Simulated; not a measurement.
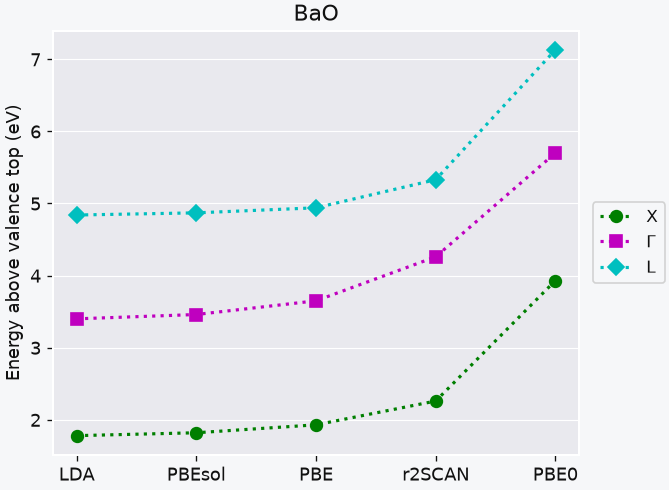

Lowest conduction level at each named k point, counted from the valence-band top at X, by several methods on one cell of rocksalt BaO, space group Fm-3m, 2 atoms in the primitive cell; cubic a = 5.500 Å. All runs are with spin-orbit coupling and carry no moments.

Does PBE0 shift these levels rigidly from PBE?

The shifts are +2.00 eV at X, +2.05 eV at Γ and +2.19 eV at L: a spread of 0.19 eV on a mean of 2.08 eV, so one shift describes them well.

How do the methods rank at X?

From low to high: LDA 1.78, PBEsol 1.82, PBE 1.93, r2SCAN 2.26, PBE0 3.93 eV.

Do the methods agree on which of these conduction levels is lowest?

Yes: all put it at X.

| method | program | X (eV) | Γ (eV) | L (eV) |
| --- | --- | --- | --- | --- |
| LDA | unnamed code | 1.78 | 3.40 | 4.84 |
| PBEsol | unnamed code | 1.82 | 3.46 | 4.87 |
| PBE | unnamed code | 1.93 | 3.65 | 4.94 |
| r2SCAN | unnamed code | 2.26 | 4.26 | 5.33 |
| PBE0 | unnamed code | 3.93 | 5.70 | 7.13 |

Settings. LDA: built-in PAW, 6×6×6 k mesh, 420 eV cutoff, Fermi-Dirac smearing of 0.05 eV. PBEsol: built-in PAW, 6×6×6 k mesh, 420 eV cutoff, Fermi-Dirac smearing of 0.05 eV. PBE: built-in PAW, 6×6×6 k mesh, 420 eV cutoff, Fermi-Dirac smearing of 0.05 eV. r2SCAN: built-in PAW, 6×6×6 k mesh, 500 eV cutoff, Fermi-Dirac smearing of 0.05 eV. PBE0: built-in PAW, 4×4×4 k mesh, 420 eV cutoff, Fermi-Dirac smearing of 0.05 eV.

LDA, PBEsol, r2SCAN and PBE0: the PAW data sets were made with another functional. LDA, GGA and most meta-GGA functionals understate gaps. PBE0: the k mesh is coarse, so the values aren't converged, least of all with exact exchange.

Wall time of the runs with 2 atoms in the input: LDA band structure with spin-orbit coupling, 2.5 s; PBEsol band structure with spin-orbit coupling, 3.6 s; PBE band structure with spin-orbit coupling, 8.1 s; r2SCAN band structure with spin-orbit coupling, 9.8 s; PBE0 single point with spin-orbit coupling, 70 s. They ran on 2 threads of various AMD EPYC, Arm Neoverse and Intel Xeon processors. Each time covers all that its run computed. The hosts were shared, so the times are rough. The program was a development build.
